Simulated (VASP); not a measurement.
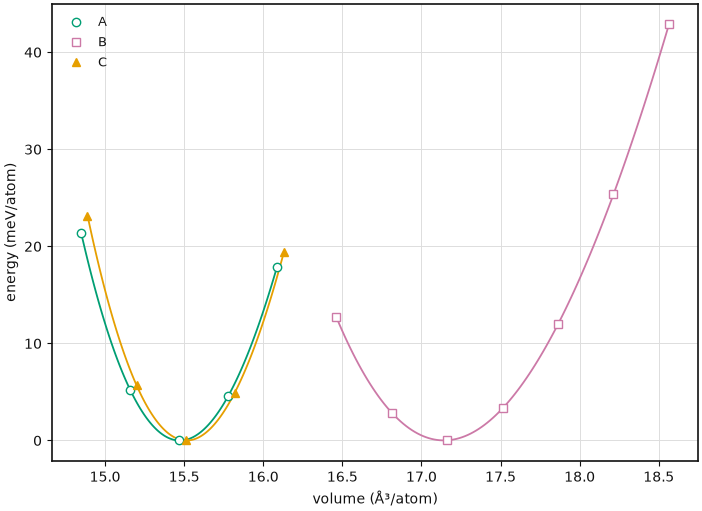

The figure shows the energy against volume, with one curve for each compound, for InPd, NbRu and TaRu (all in space group Pm-3m (No. 221)). The labels are replaced by letters.

Calculation (VASP 6.6.1): plane-wave DFT, no spin polarisation; energies at scaled volumes of the given cell, shape and fractions fixed, counted from the fit's minimum, third-order Birch-Murnaghan fit. Level: PBEsol.

- k mesh: 8×8×8
- occupations: Fermi–Dirac
- smearing width: 0.05 eV
- potentials: VASP PAW PBE potentials, recommended
- wave cutoff: 520 eV

Q: Which letter stands for which compound?

A: A: NbRu; B: InPd; C: TaRu.

Timing: 18 timed runs behind this took 5.9 to 88 s of wall time each (median 16 s), on one MPI rank of Intel Xeon 6975P-C (Granite Rapids) or Intel Xeon Platinum 8488C (Sapphire Rapids). Shared hosts.
